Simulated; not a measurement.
## Energy of AlGaN₂ along a strain of the cell

System: AlGaN₂ (P3m1, 4 atoms in the cell).
Method: DFT r2SCAN, scalar-relativistic, plane waves, PAW, no spin polarisation.

The 5 runs differ only in the geometry, by a strain of the cell at fixed fractional positions. Against run 3, the strain is εzz = η. The structure derives from a Materials Project entry.

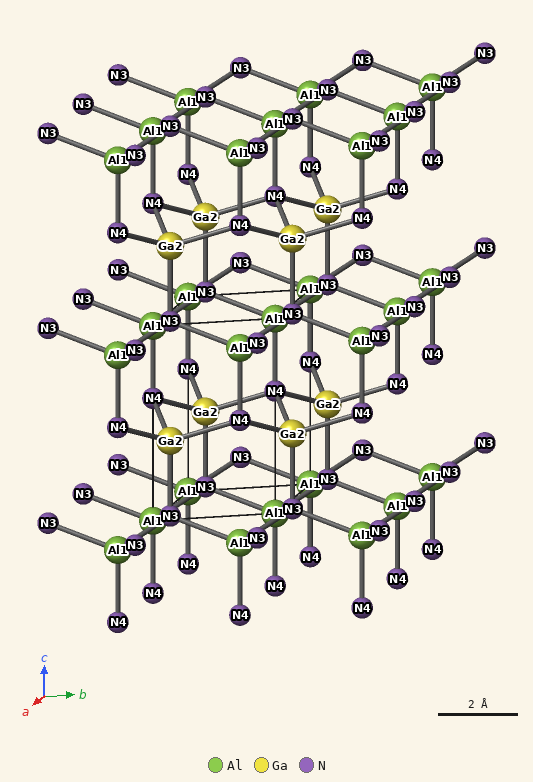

Figure 1. The structure of run 3 (ball-and-stick view of the cell of the calculation, repeated 2 × 2 × 2, seen slightly off an axis; bonded neighbours outside the cell are drawn too; atoms are numbered from 1 in the order of the input).

### Input of run 3
```yaml
crystal:
  lattice:
    - [3.1924618838, 0.0, 0.0]
    - [-1.5962309419, 2.764753092, 0.0]
    - [0.0, 0.0, 5.09689373]
  atoms:
    - { symbol: Al, position: [0.0, 0.0, 0.99926377] }
    - { symbol: Ga, position: [0.6666666667, 0.3333333333, 0.49717421] }
    - { symbol: "N", position: [0.6666666667, 0.3333333333, 0.11180364] }
    - { symbol: "N", position: [0.0, 0.0, 0.62815839] }
basis:
  ecutwfc: 500
kpoints:
  mp_grid: { grid: [12, 12, 6] }
hamiltonian:
  xc: r2scan
scf:
  occupations: { method: gaussian, width: 0.05 }
output:
  forces: true
  stress: true
  eigenvalues: true
```

Command:
```bash
dft run input.yaml --threads 1 --pin off --max-ram 2560MiB --backend cpu --events-out ev --progress --plain --runs-dir out
```

Lattice vectors (Å) and fractional positions of run 3:
```
   3.192462    0.000000    0.000000
  -1.596231    2.764753    0.000000
   0.000000    0.000000    5.096894
Al  0.000000  0.000000  0.999264
Ga  0.666667  0.333333  0.497174
N   0.666667  0.333333  0.111804
N   0.000000  0.000000  0.628158
```

Run 2 differs from it as follows:
```diff
-    - [0.0, 0.0, 5.09689373]
+    - [0.0, 0.0, 5.020440324]
```

### Results, with one run withheld

| run | strain parameter η (%) | free energy per atom, from the lowest run given (meV) | pressure (GPa) | gap on the mesh (eV) |
| --- | --- | --- | --- | --- |
| 1 | −3.0000 | 10.82 | 0.14 | 3.42 |
| 2 | −1.5000 | ? | ? | ? |
| 3 | 0.0000 | 0.00 | −6.08 | 3.18 |
| 4 | 1.5000 | 5.65 | −8.67 | 3.04 |
| 5 | 3.0000 | 17.53 | −10.96 | 2.88 |

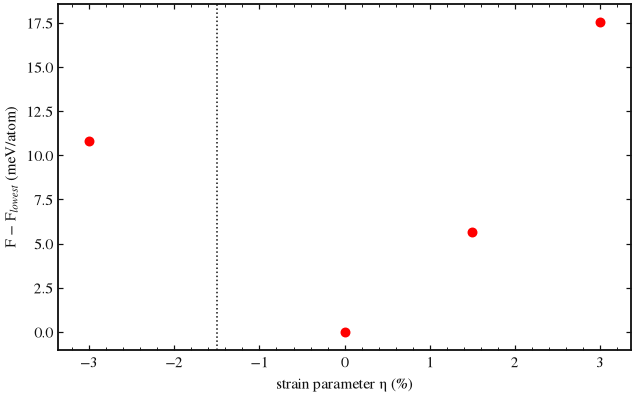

Figure 2. Free energy per atom of the runs given; the dotted line marks run 2.

Fit the runs given and predict run 2.

A quadratic polynomial in the coordinate, fitted to the 4 runs given, misses them by at most 0.25 meV per atom. With x = η − 0.3750, it reads F = 0.83331 + 2.3074 x + 1.5577 x² (meV per atom). At run 2 it gives 1.98 meV per atom, and the run itself gives 1.42. The fit has its minimum at η = −0.3656 %. The gap on the mesh goes, without turning, from 3.42 eV in run 1 to 2.88 eV in run 5; run 2 has 3.33 eV. These are gaps of this functional on this mesh, which can miss the band edges; they aren't the measured gap.

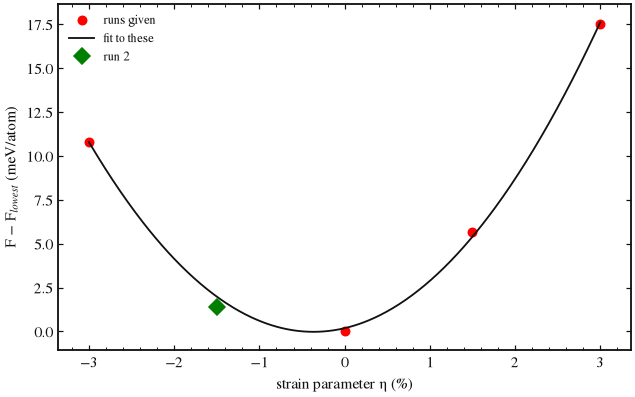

Figure 3. The fit and the withheld run.

### Output, shortened to warnings, some set-up lines, iterations and results (run 2)
```
Basis set: ecut = 500 eV, 1105 PW (Γ), exchange–correlation on 96×96×160 points (64 copies of the dense FFT grid, shifted against one another)
Symmetry: 6 space group operations
k-points: 100 of 864 (time reversal used)
Initial density: superposition of atomic densities (neutral atoms: chi_scale 0, normalization atom), corrected by the library's trained network
[...]
SCF iter   1: F=—  HF=-5104.703048 eV  |F-HF|=—  |Δ(HF+E_count)|=         —  Δρ=9.86e-3  dr2=2.60e-2  dr2_τ=2.38e-1  ethr=1.77e-3  ⟨swp⟩=5.2  Hψ=8539  notcnv=0
SCF iter   2: F=—  HF=-5104.799690 eV  |F-HF|=—  |Δ(HF+E_count)|=   9.66e-2  Δρ=4.48e-3  dr2=5.46e-3  dr2_τ=2.06e-4  ethr=1.00e-4  ⟨swp⟩=2.1  Hψ=4221  notcnv=0
SCF iter   3: F=—  HF=-5104.799334 eV  |F-HF|=—  |Δ(HF+E_count)|=   3.57e-4  Δρ=2.78e-3  dr2=1.32e-3  dr2_τ=9.64e-5  ethr=2.10e-5  ⟨swp⟩=2.0  Hψ=3238  notcnv=0
SCF iter   4: F=—  HF=-5104.799305 eV  |F-HF|=—  |Δ(HF+E_count)|=   2.89e-5  Δρ=6.37e-4  dr2=1.91e-4  dr2_τ=5.02e-5  ethr=5.08e-6  ⟨swp⟩=2.8  Hψ=2896  notcnv=0
SCF iter   5: F=—  HF=-5104.799270 eV  |F-HF|=—  |Δ(HF+E_count)|=   3.42e-5  Δρ=1.68e-4  dr2=1.25e-5  dr2_τ=1.39e-6  ethr=7.33e-7  ⟨swp⟩=2.0  Hψ=2716  notcnv=0
SCF iter   6: F=—  HF=-5104.799269 eV  |F-HF|=—  |Δ(HF+E_count)|=   1.93e-6  Δρ=5.70e-5  dr2=1.14e-6  dr2_τ=1.93e-7  ethr=4.79e-8  ⟨swp⟩=2.0  Hψ=2536  notcnv=0
SCF iter   7: F=—  HF=-5104.799268 eV  |F-HF|=—  |Δ(HF+E_count)|=   7.50e-8  Δρ=2.55e-5  dr2=1.97e-7  dr2_τ=1.11e-8  ethr=4.39e-9  ⟨swp⟩=2.0  Hψ=2304  notcnv=0
SCF iter   8: F=-5104.799268 eV  HF=-5104.799268 eV  |F-HF|=9.64e-11  |Δ(HF+E_count)|=   1.62e-8  Δρ=3.60e-6  dr2=2.71e-9  dr2_τ=3.82e-10  ethr=3.85e-10  ⟨swp⟩=4.0  Hψ=5661  …
SCF 1 converged in 8 iterations: F = -5104.799268 eV  dr2 = 2.71e-9
SCF converged after 8 iterations
Free energy (F): -5104.799268 eV
Harris-Foulkes:  -5104.799268 eV  (|F-HF|=9.64e-11)
Internal energy: -5104.799268 eV  (E = F + TS)
E sigma→0 (E₀):  -5104.799268 eV
Fermi energy:    9.714887 eV
--- Per-component energies (eV) ---
  E_band       = -16.215556
  E_kinetic    = 406.319340
  E_local      = -2560.312289  (includes V_loc(G=0)·N_el)
  E_nonlocal   = 530.566285
  E_hartree    = 1165.584521
  E_xc         = -220.182938
  E_vxc        = -262.213422  (∫ρ·V_xc dr)
  E_paw        = -2739.760091  (= ΣΔE_a)
  E_vpaw       = -475.973590  (= ΣTr[D̂ρ^β])
  E_aug_tail   = -0.000006  (compensation charges beyond the density's cutoff)
  E_vtau       = 14.229458  (kinetic-family band-sum trace: ∫τ·v_τ [+ j·A + Jᵃ·Aᵃ] dr)
  E_ewald      = -1686.241783
  E_core_change = -0.772307  (= ΣΔE_core)
  E_smearing   = -0.000000  (= −TS)
  E_closure    = -0.000000  (closes the sum)
  Σ components = -5104.799268   (vs F -5104.799268, Δ=0.00e0)
--- Forces (eV/Å), atoms counted from 1 ---
  atom   1  Al     0.00000000    -0.00000000     0.34042010
  atom   2  Ga     0.00000000     0.00000000     0.36058516
  atom   3  N     -0.00000000     0.00000000    -0.24044669
  atom   4  N     -0.00000000    -0.00000000    -0.46049268
  max |Σ_I F_I| component: 6.59e-5 eV/Å
--- Stress (GPa, compression-positive) ---
       -7.225264       0.000000      -0.000000
       -0.000000      -7.225264       0.000000
       -0.000000       0.000000       4.982414
  P = ⅓ Tr σ = -3.1560 GPa (-31.560 kbar)
```

Run times: 5 timed runs behind this (r2SCAN single point; inputs of 4 atoms) took 17 s of wall time each, on one thread of Arm Neoverse V2. The hosts were shared, so the times are rough. The program was a development build.
